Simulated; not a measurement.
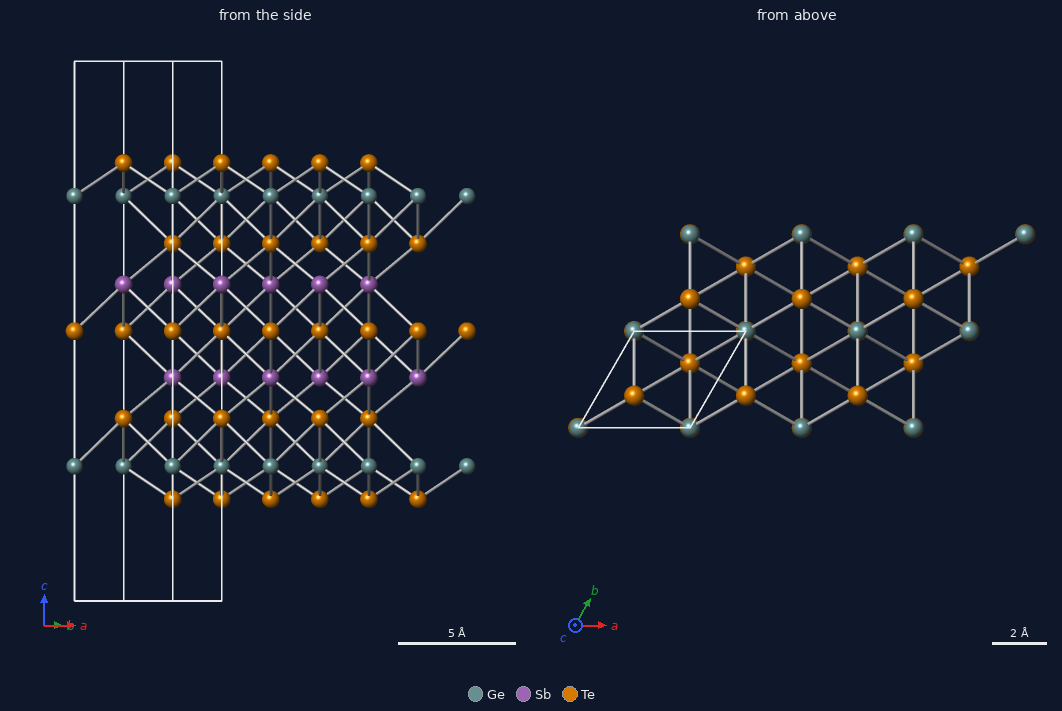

A ball-and-stick picture of a periodic slab, seen from the side and from above. The surface normal points up in side views; the box is the simulation cell. 3×2 cells are drawn in the plane, with atoms at the edges repeated.

The cell holds 2 Ge, 2 Sb, 5 Te.

**What do the upper and lower surfaces expose?**

The top face ends in Te, the bottom face in Te. The two faces are alike.

**Estimate the thickness.**

About 14 Å from the lowest to the highest atom, with about 9 Å of vacuum to the next image.

**Count the planes and say what each contains, starting at the top.**

Nine planes: Te / Ge / Te / Sb / Te / Sb / Te / Ge / Te.

The cell started as a structure listed in the Materials Project. The crystal was then opened or pressed together across a cut. A calculation with the program used it as input.

Run time: the PBEsol single point behind this (9 atoms in its input) needed 34 s of wall time on 2 threads of Intel Xeon Platinum 8375C (Ice Lake), with a peak memory of 1.3 GiB. The host was shared with other jobs. The program was a development build.
